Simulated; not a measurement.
K₃Sb (space group P6_3/mmc, No. 194). Coordinates: coordinates from a relaxation with DFT, r2SCAN, plane waves, PAW.

```yaml
crystal:
  lattice:
    - [6.07183, 0.00000, 0.00000]
    - [-3.03592, 5.25836, 0.00000]
    - [0.00000, 0.00000, 10.76521]
  atoms:
    - { symbol: K, position: [0.33333, 0.66667, 0.91743] }
    - { symbol: K, position: [0.66667, 0.33333, 0.41743] }
    - { symbol: K, position: [0.00000, 0.00000, 0.25000] }
    - { symbol: K, position: [0.00000, 0.00000, 0.75000] }
    - { symbol: K, position: [0.33333, 0.66667, 0.58257] }
    - { symbol: K, position: [0.66667, 0.33333, 0.08257] }
    - { symbol: Sb, position: [0.66667, 0.33333, 0.75000] }
    - { symbol: Sb, position: [0.33333, 0.66667, 0.25000] }
```

Describe the stacking along c, with columns A (0, 0), B (1/3, 2/3), C (2/3, 1/3) of the hexagonal mesh.

K(C) – K(A)+Sb(B) – K(C) – K(B) – K(A)+Sb(C) – K(B) (six layers in 10.77 Å).

Sb layers alone: BC, the hexagonal close-packed type.

K: four tetrahedral sites and two in-plane triangular sites in each hexagonal cell.

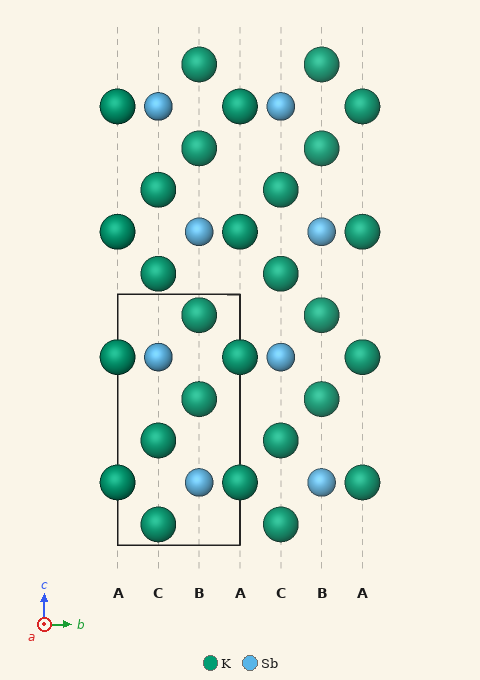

Projection along an edge of the hexagonal mesh, stacking direction c upwards. The dashed lines mark the three columns A (0, 0), B (1/3, 2/3) and C (2/3, 1/3). The sequence starts with the first layer at or above the cell's origin.

The r2SCAN relaxation behind this (8 atoms in its input) took 43 s of wall time on 2 threads of AMD EPYC 7R13 (Zen 3), with a peak memory of 1.5 GiB. Launch command: `dft run input.yaml --threads 2 --pin off --max-ram 18432MiB --backend cpu --events-out ev --progress --plain --runs-dir out`. The host was shared with other jobs. The program was a development build.
